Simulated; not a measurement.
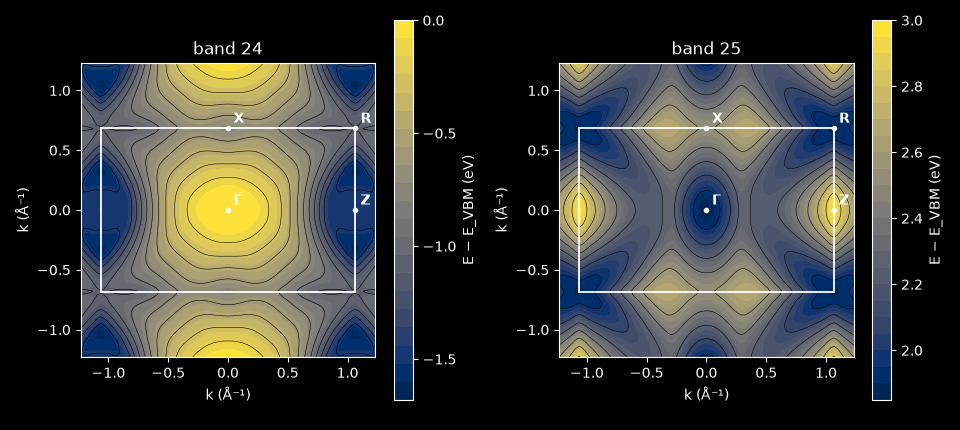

Two bands of TiO2 in space group P4_2/mnm over the plane through Γ, Z and R: the highest mostly filled and the lowest mostly empty one.

The calculation used an electronic-structure code, DFT PBEsol, scalar-relativistic, plane waves, PAW; levels and slopes on a dense k mesh at the converged density. No spin polarisation. The levels come from a k mesh of 20×20×30 points. The geometry was not relaxed.

Give both levels and their distance at the named points.

Answer.
```
point  lower band (eV)  upper band (eV)  distance (eV)
    Γ             0.00             1.86           1.86
    Z            −1.44             2.98           4.42
    R            −1.04             1.89           2.94
    X            −0.76             2.54           3.30
```

Where are the band edges of the whole zone?

Answer. The valence band has one maximum at Γ, principal masses 2.54, 2.54 and 4.23 mₑ; the conduction band has one minimum at Γ, principal masses 0.55, 1.12 and 1.12 mₑ. The gap is direct, 1.86 eV at this level of theory, which underestimates gaps and can reorder valleys that lie close. Another valley lies within 0.05 eV of an edge.

Cost: the run behind this (6 atoms in its input) needed 17 s on 2 threads of AMD EPYC 9R45 (Zen 5), with a peak memory of 1.1 GiB. Command: `dft run input.yaml --threads 2 --pin off --max-ram 5120MiB --backend cpu --events-out ev --progress --plain --runs-dir out`. The host was shared with other jobs. The program was a development build.
